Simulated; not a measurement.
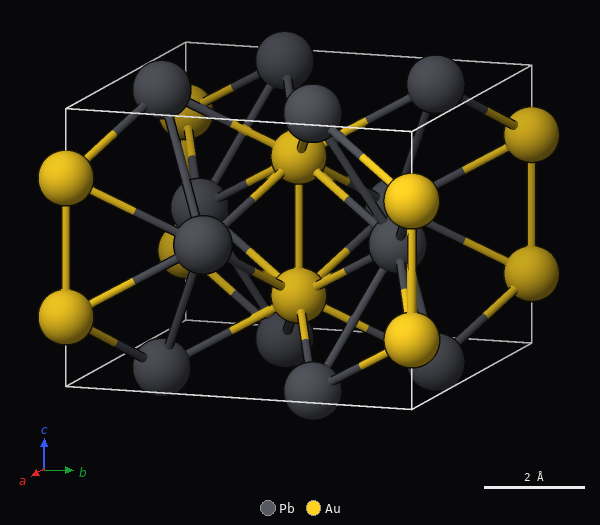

The starting point is crystalline Pb$_{2}$Au (set up in I4/mcm). Style: ball-and-stick. Shown: the conventional cell (2 times the calculation's cell), slightly off an axis. Lengths and directions refer to the drawn axes.

All numbers below come from DFT PBEsol, scalar-relativistic, plane waves, PAW. Set-up: plane-wave cutoff 420 eV; k-point mesh 8 × 8 × 8; occupations gaussian; smearing width 0.1 eV; no spin polarisation.

Now this is done to it. The volume is changed by +3.0 %. The cell's shape and the atoms are relaxed at that volume.

Q: What is the effect?

A: The volume changes by +3.0 %, with a = b 7.327 → 7.404 Å (+1.1 %), c 5.666 → 5.715 Å (+0.9 %). The largest moves relative to the cell, 0.008 Å, are those of Pb atoms. Au stays in place. Among the bonded contacts that change: Pb–Pb 3.289 → 3.341 Å, Au–Pb 3.100 → 3.129 Å, Au–Au 2.833 → 2.858 Å, Pb–Pb 3.406 → 3.429 Å. The space group stays I4/mcm (No. 140). It costs 4.7 meV per atom. The pressure goes from 0.0 to −1.9 GPa. Both are metals.

Wall times with 6 atoms in the input: PBEsol fixed-volume relaxation, 2.6 min; PBEsol cell relaxation, 2.9 min. They ran on one thread of Arm Neoverse V1. The times give a sense of scale, and aren't a controlled comparison. The hosts were shared with other jobs. The program was a development build.
